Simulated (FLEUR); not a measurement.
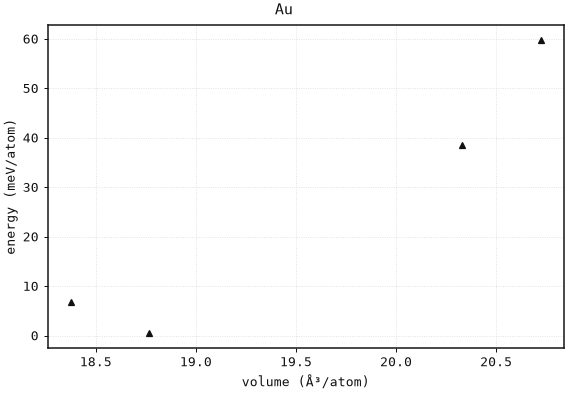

The figure shows the energy against volume for Au, space group P-1 (No. 2).

Cell as given: a = 2.815 Å, b = 2.820 Å, c = 5.191 Å, α = 103.14°, β = 102.66°, γ = 90.26°; 2 atoms.

Computed with FLEUR MaX-R8.1 (later development tree): all-electron LAPW DFT, no spin polarisation; energies at scaled volumes of the given cell, shape and fractions fixed, counted from the fit's minimum, third-order Birch-Murnaghan fit. Level: r2SCAN.

| setting | value |
| --- | --- |
| k mesh | 10×10×6 |
| occupations | Fermi–Dirac |
| smearing width | 0.05 eV |
| potentials | all electron |
| program settings | basis FLAPW, kmax 4.22 1/bohr |

The point at volume 19.55 Å³/atom is left out of the plot. What does the calculation give there?

| volume (Å³/atom) | energy (meV/atom) |
| --- | --- |
| 19.55 | 8.58 |

Caveats: spin-orbit coupling left out, heavy elements; the atomic fractions, and in a volume scan the shape, are frozen while scaling, which makes layered, chain and framework solids too stiff.
